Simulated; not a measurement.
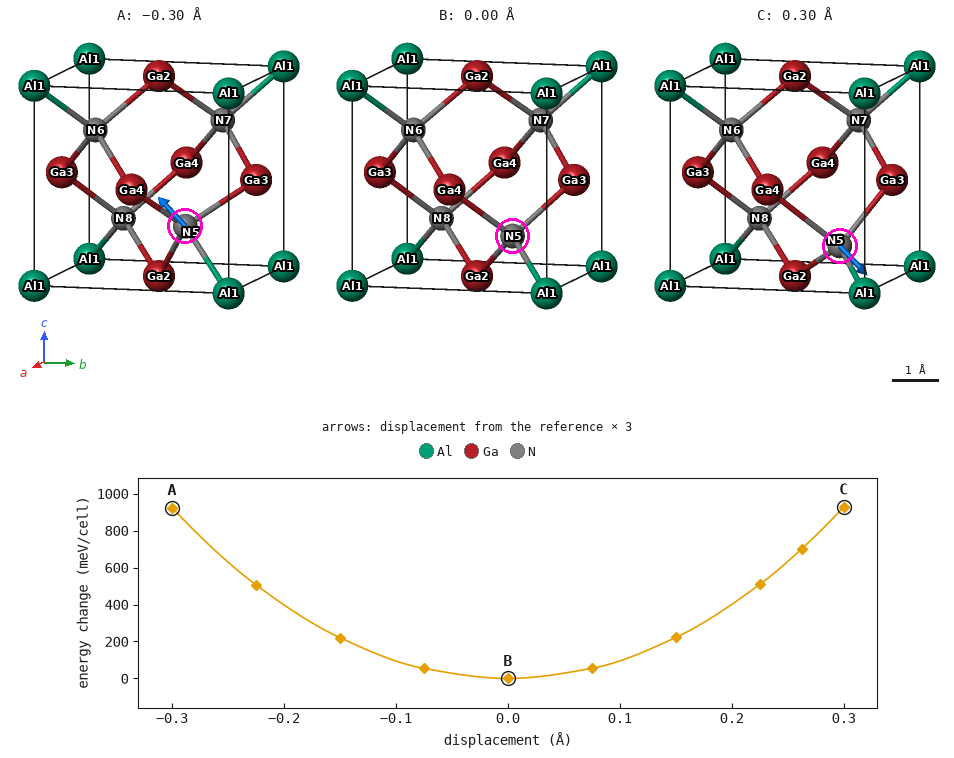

A scan of a crystal of AlGa₃N₄ (P-43m): N5 (one in each cell of 8 atoms) is moved towards the nearest copy of atom 6 (N) at 3.090 Å, all else fixed. The lettered frames are marked on the plot. A ball-and-stick model of the cell of the calculation, seen slightly off an axis. The ringed atoms are those of the scanned coordinate. Blue arrows: displacements from the reference.

Theory: DFT r2SCAN, scalar-relativistic, plane waves, PAW. Settings: plane-wave cutoff 500 eV; k-point mesh 6 × 6 × 6; occupations gaussian; smearing width 0.05 eV; no spin polarisation. Energies (free energies at the smearing named) are counted from the relaxed crystal.

Question: What does the scan show?

Answer: Of the computed points the lowest is at the displacement 0.00 Å, 0 meV/cell. At the ends of the scan the energy is 925 meV/cell (−0.30 Å) and 928 meV/cell (0.30 Å). A fit over the points gives a curvature at zero of about 20 eV/Å². The well is symmetric. At the highest point the shortest interatomic distance is 1.66 Å, against 1.89 Å in the reference. The distortion takes the space group from P-43m to Cm.

Run times: 10 of the runs behind this (r2SCAN single point; inputs of 8 atoms) took 9 to 31 s of wall time each (median 24 s), on 2 threads of Arm Neoverse V2. Launch command: `dft run input.yaml --threads 2 --pin off --max-ram 5120MiB --backend cpu --events-out ev --progress --plain --runs-dir out`. The hosts were shared, and the program was a development build.
